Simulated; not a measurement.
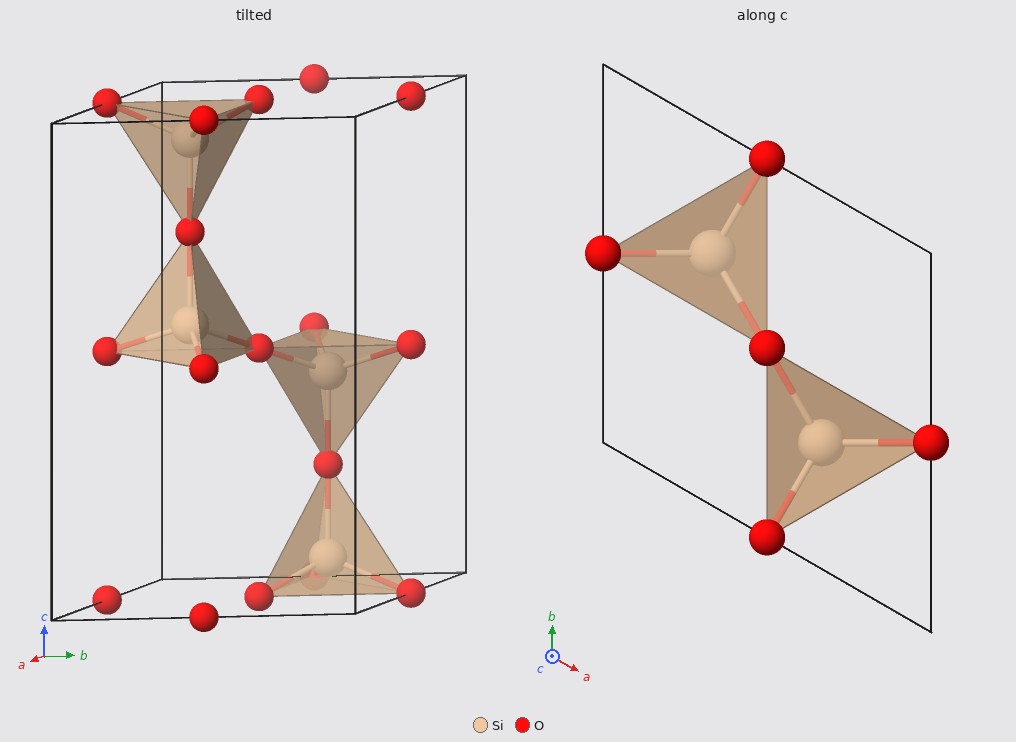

Structure drawing (polyhedral), viewed slightly off an axis and along the c axis. The edges of the conventional unit cell are marked.

Pairs joined by sticks: O–Si up to 2.05 Å (cut-off distances).

The composition is SiO2.

Q: Describe the environment of the Si atoms.

A: Each Si has four O in a tetrahedral arrangement.

Q: What does the coordination shell of O look like?

A: Each O has two Si in a linear arrangement.

Q: How far does the bonding extend?

A: The bonds build a three-dimensional framework.

Q: Describe the polyhedra and their linking.

A: The polyhedra are SiO4 tetrahedra; they share corners.

It goes back to a structure as deposited in the Crystallography Open Database. A relaxation with DFT PBE, scalar-relativistic, plane waves, PAW gave the geometry drawn.

Time and hardware: the PBE cell relaxation behind this (12 atoms in its input) took 28 s on 2 threads of Arm Neoverse V1. The host was shared with other jobs. The program was a development build.
